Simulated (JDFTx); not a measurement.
**Energy of Sc along an even scaling of the cell**

System: Sc (1 atom in the cell).
Method: Kohn-Sham DFT of a periodic cell, PBE, PseudoDojo-SR-PBE-0.5-standard, no spin polarisation (JDFTx 1.7.0 (patched build)).

The 7 runs differ only in the geometry, by an even scaling of the cell at fixed fractional positions. The structure derives from a Materials Project entry.

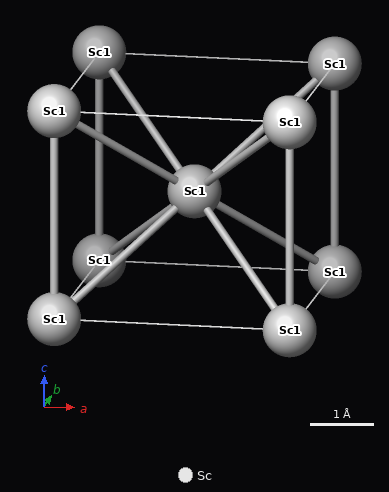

Figure 1. The structure of run 4 (ball-and-stick view of the cell 2 times as large as that of the calculation, set on its symmetry axes, seen slightly off an axis; atoms are numbered from 1 in the order of the input).

**Input of run 4**
```
lattice \
   -3.6229932930     3.6229932930     3.6229932930 \
    3.6229932930    -3.6229932930     3.6229932930 \
    3.2457992608     3.2457992608    -3.2457992608
coords-type Lattice
ion Sc     0.0000000000     0.0000000000     0.0000000000 1

ion-species pseudo/Sc.upf
elec-cutoff 39
elec-ex-corr gga-PBE
kpoint-folding 10 10 10
elec-smearing Fermi 0.0018374661
elec-n-bands 11
electronic-SCF nIterations 100 energyDiffThreshold 1e-08
electronic-minimize nIterations 30 energyDiffThreshold 1e-7
forces-output-coords Cartesian

dump-name run.$VAR
dump End Ecomponents EigStats BandEigs Kpoints Forces Stress ElecDensity Dtot KEdensity
```

Command:
```bash
jdftx -c 1 -i Sc.in -o Sc.out
```

Lattice vectors (Å) and fractional positions of run 4:
```
  -1.917205    1.917205    1.717603
   1.917205   -1.917205    1.717603
   1.917205    1.917205   -1.717603
Sc  0.000000  0.000000  0.000000
```

Run 2 differs from it as follows:
```diff
-   -3.6229932930     3.6229932930     3.6229932930 \
-    3.6229932930    -3.6229932930     3.6229932930 \
-    3.2457992608     3.2457992608    -3.2457992608
+   -3.5740279217     3.5740279217     3.5740279217 \
+    3.5740279217    -3.5740279217     3.5740279217 \
+    3.2019317312     3.2019317312    -3.2019317312
```

**Results, with one run withheld**

| run | volume per atom (Å³) | free energy per atom, from the lowest run given (meV) | pressure (GPa) |
| --- | --- | --- | --- |
| 1 | 23.738 | 8.84 | 2.55 |
| 2 | 24.243 | ? | ? |
| 3 | 24.748 | 0.00 | 0.24 |
| 4 | 25.253 | 0.79 | −0.78 |
| 5 | 25.758 | 4.70 | −1.74 |
| 6 | 26.264 | 11.48 | −2.62 |
| 7 | 26.769 | 20.91 | −3.40 |

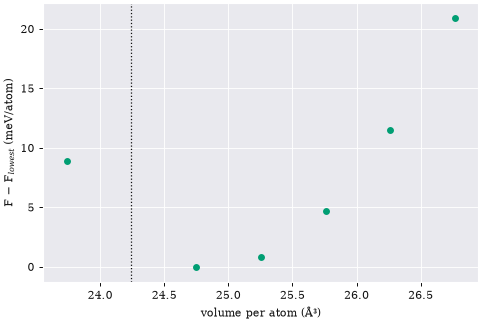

Figure 2. Free energy per atom of the runs given; the dotted line marks run 2.

Estimate the energy of run 2 from the others.

A cubic polynomial in V^(−2/3) (the Birch–Murnaghan form), fitted to the 6 runs given, misses them by under 0.01 meV per atom. With x = V^(−2/3) − 0.11576 Å⁻², it reads F = 1.5529 − 2100.5 x + 6.6858e+05 x² − 2.7496e+06 x³ (meV per atom). At run 2 it gives 2.59 meV per atom, and the run itself gives 2.59. The slope of the fit gives a pressure −dF/dV of 1.39 GPa there, and the run prints 1.35 GPa. The fit has its minimum at 24.877 Å³ per atom, where V d²F/dV² gives 51.7 GPa. Cell shape and fractional positions are held, so this is the stiffness under even scaling; the relaxed bulk modulus wasn't computed.

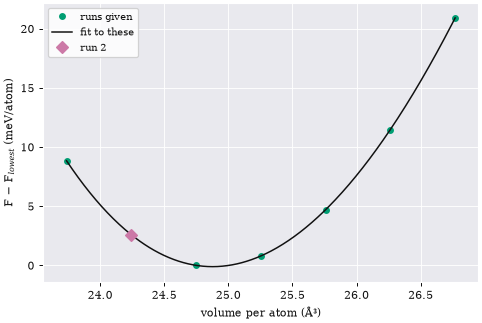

Figure 3. The fit and the withheld run.

**Some lines of the output (run 2)**
```
[...]
unit cell volume = 163.602
     Etot =      -46.7702165941172865
        F =      -46.7709758256198072
	HOMO-LUMO gap: +0.000653
	Optical gap  : +0.008786 at state 41 ( [ +0.100000 +0.300000 +0.200000 ] spin 0 )
```

Run times: 7 timed runs behind this (PBE equation of state) took 87 s to 1.8 min of wall time each (median 88 s), on one thread of Arm Neoverse V1. The hosts were shared, so the times are rough.
